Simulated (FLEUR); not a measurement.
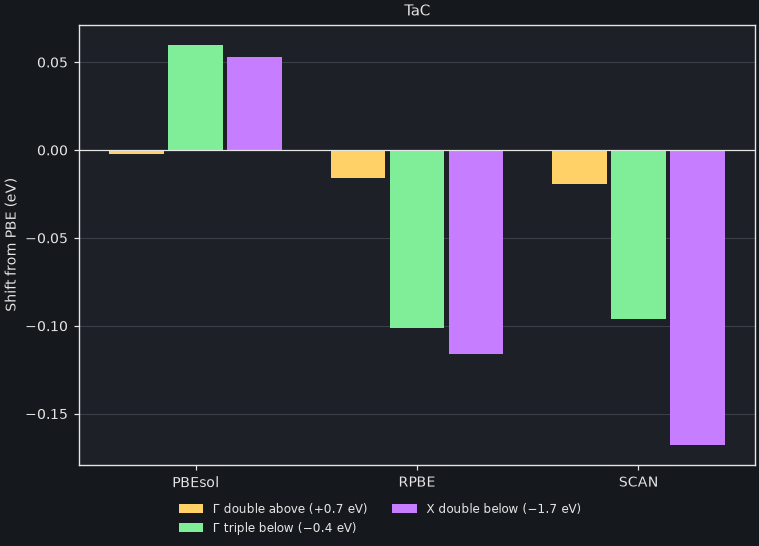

Levels near the Fermi level of rocksalt TaC, space group Fm-3m, 2 atoms in the primitive cell (cubic a = 4.446 Å), a metal, by four methods on one cell, as shifts from PBE. Each level is counted from the Fermi level of its run and named by k point, degeneracy (spin aside) and side; the legend gives its PBE energy.

**Which method departs most from PBE, and how?**

SCAN: it moves Γ double above by −0.02 eV, Γ triple below by −0.10 eV and X double below by −0.17 eV.

```
method  Γ double above (eV)  Γ triple below (eV)  X double below (eV)
   PBE                 0.72                −0.45                −1.72
PBEsol                 0.72                −0.39                −1.67
  RPBE                 0.70                −0.55                −1.83
  SCAN                 0.70                −0.54                −1.89
```

Settings. PBE: all-electron, 10×10×10 k mesh, Fermi-Dirac smearing of 0.05 eV (FLEUR MaX-R8.1 (later development tree)). PBEsol: all-electron, 10×10×10 k mesh, Fermi-Dirac smearing of 0.05 eV (FLEUR MaX-R8.1 (later development tree)). RPBE: all-electron, 10×10×10 k mesh, Fermi-Dirac smearing of 0.05 eV (FLEUR MaX-R8.1 (later development tree)). SCAN: all-electron, 10×10×10 k mesh, Fermi-Dirac smearing of 0.05 eV (FLEUR MaX-R8.1 (later development tree)). No run carries moments or holds spin-orbit coupling.

Spin-orbit coupling is left out, which matters for Ta. SCAN: the meta-GGA is that of a development version, with a GGA for the radial functions and cores and without core tails. The Fermi levels are those of this mesh and smearing.

Wall times with 2 atoms in the input: PBEsol band structure, 35 s; RPBE band structure, 36 s; SCAN band structure, 63 s; PBE single point, 63 s. They ran on one thread of Arm Neoverse V1. Launch command of the longest: `inpgen -f crystal.txt -profile fastHighL; fleur_MPI`. The times give a sense of scale, and aren't a controlled comparison. The hosts were shared with other jobs, which can slow a run.
